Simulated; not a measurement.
System: Al3Cu.

Space group P4/mmm; the calculation finds a residual pressure of about 4 GPa at this fixed cell. The cell comes from a database of computed structures, not from a measurement.

```
Al Cu
1.0
     2.77841    0.00000    0.00000
     0.00000    2.77841    0.00000
     0.00000    0.00000    7.51340
Al Cu
3 1
Direct
  0.00000 0.00000 0.50000
  0.50000 0.50000 0.22612
  0.50000 0.50000 0.77388
  0.00000 0.00000 0.00000
```

These are results of an electronic-structure code, DFT PBE, scalar-relativistic, plane waves, PAW, not measurements.

Q: Which states lie at the band edges, or at the Fermi level if it is a metal?

A: The calculation finds no gap at the Fermi level.
The states at the Fermi level: Al 3p (70 %) and Al 3s (25 %) by Löwdin projection on a minimal orbital set; in space Al about 75 % and Cu about 25 %.

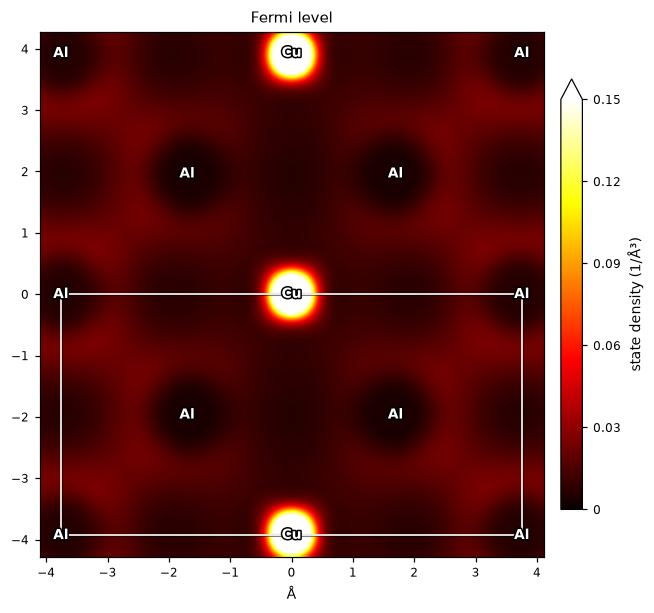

Computed densities of these states (window −0.25 to +0.25 eV about the Fermi level) on the (11̄0) plane of the conventional cell.

The plotted fields are those of the smooth pseudo-waves, so they aren't physical inside the PAW spheres.

The run took 2 s on 2 threads of Intel(R) Xeon(R) 6975P-C (Granite Rapids) (shared host), peak memory 0.5 GiB.
